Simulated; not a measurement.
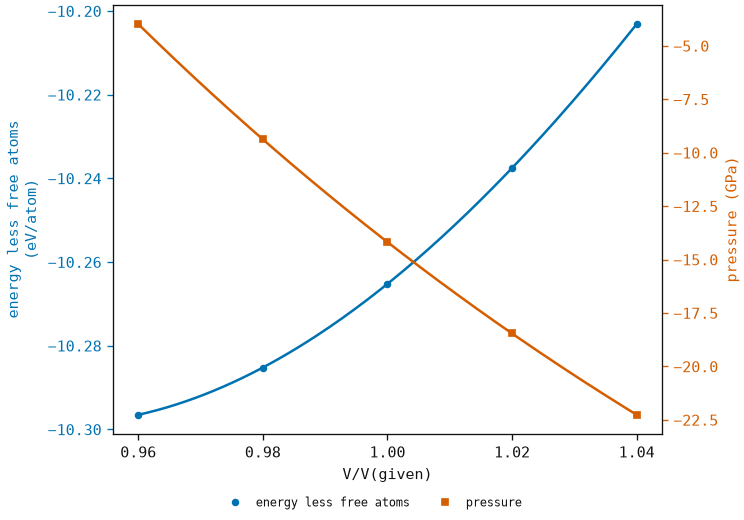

Plotted: energy less free atoms and pressure against V/V(given) for VRu, space group Pm-3m (No. 221).

Cell as given: a = 3.003 Å, b = 3.003 Å, c = 3.003 Å, α = 90.00°, β = 90.00°, γ = 90.00°; 2 atoms.

Calculation: periodic Kohn-Sham DFT of a crystal at fixed atoms, scaled to the stated factor times the given cell; pressure positive in compression, energy less spherical unpolarised free atoms. Level: LDA, collinear spin. The state reached is without moments.

method all-electron LAPW; relativity scalar; k mesh 12×12×12; occupations Fermi–Dirac; smearing width 0.05 eV; basis error target 1 (meV/atom); nucleus Gaussian.

V(given) is 13.54 Å³/atom.

Question: How does the energy less free atoms vary with V/V(given)?

Answer: It rises from −10.2965 eV/atom at V/V(given) 0.96 to −10.2031 eV/atom at 1.04.

Question: How does the pressure vary with V/V(given)?

Answer: It falls from −4.0 GPa at V/V(given) 0.96 to −22.3 GPa at 1.04.

Keep in mind: the volumes run don't bracket the minimum of the energy, so any equilibrium value is extrapolated.

Timing: 5 timed runs behind this (inputs of 2 atoms) took 47 to 61 s of wall time each (median 52 s), on one thread (processor not recorded). The program was a development build.
